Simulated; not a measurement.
Input of the run:

```
crystal:
  lattice:
    - [4.4648149096, 0.0, 0.0]
    - [0.0, 4.4648149096, 0.0]
    - [0.0, 0.0, 4.4648149096]
  atoms:
    - { symbol: Si, position: [0.8469210548, 0.8469210548, 0.8469210548] }
    - { symbol: Si, position: [0.6530789452, 0.1530789452, 0.3469210548] }
    - { symbol: Si, position: [0.3469210548, 0.6530789452, 0.1530789452] }
    - { symbol: Si, position: [0.1530789452, 0.3469210548, 0.6530789452] }
    - { symbol: Ni, position: [0.1487251934, 0.1487251934, 0.1487251934] }
    - { symbol: Ni, position: [0.3512748066, 0.8512748066, 0.6487251934] }
    - { symbol: Ni, position: [0.6487251934, 0.3512748066, 0.8512748066] }
    - { symbol: Ni, position: [0.8512748066, 0.6487251934, 0.3512748066] }
basis:
  ecutwfc: 500
kpoints:
  mp_grid: { grid: [8, 8, 8] }
  band_path:
    path:
      - [[0.0, 0.0, 0.0], [0.0, 0.5, 0.0], [0.5, 0.5, 0.0], [0.0, 0.0, 0.0], [0.5, 0.5, 0.5], [0.0, 0.5, 0.0]]
      - [[0.5, 0.5, 0.5], [0.5, 0.5, 0.0], [0.5, 0.0, 0.0]]
    npoints: 14
hamiltonian:
  xc: r2scan
scf:
  occupations: { method: gaussian, width: 0.1 }
  n_extra_bands: 20
output:
  forces: true
  stress: true
  eigenvalues: true
  populations: true
  dos: { projected: true, de: 0.02, nscf_kmesh: { grid: [12, 12, 12] } }
  bader: true
  write_density: true
  write_potential: true
  elf: true
  volumetric_format: npy
```

Command:
```bash
dft run input.yaml --threads 2 --pin off --max-ram 5120MiB --backend cpu --events-out ev --progress --plain --runs-dir out
```

What does the calculation give for the electronic structure? The path is Γ–X–M–Γ–R–X|R–M–X1.

A metal: 3 bands cross the Fermi level along this path. Bands cross the Fermi level on Γ–X, X–M, M–Γ, Γ–R, R–X and M–X1, and not on R–M. At M the nearest levels lie 1.09 eV below and 0.42 eV above the Fermi level.

The run has no spin polarisation, so a magnetic state may lie lower.

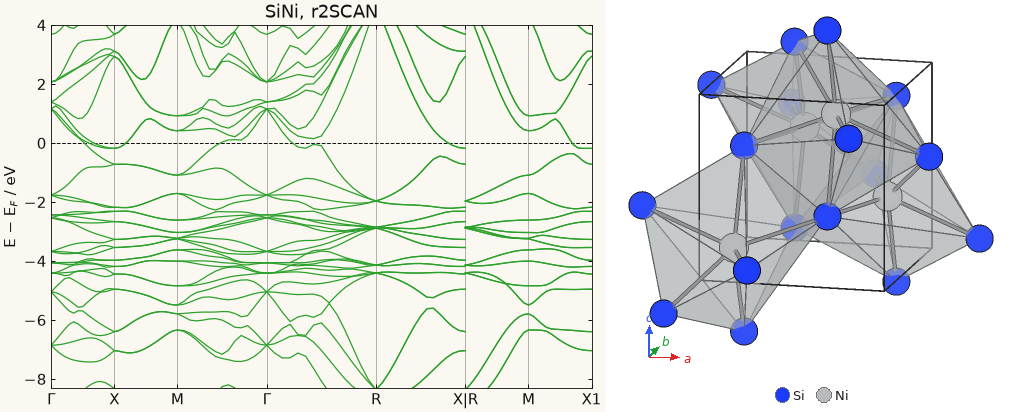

Band structure, beside the structure. Energies are counted from the Fermi level.

A run of the r2SCAN single point behind this (8 atoms in its input) took 2.7 min (wall time) on 2 threads of Arm Neoverse V2, with a peak memory of 0.88 GiB. The host was shared, and the program was a development build.
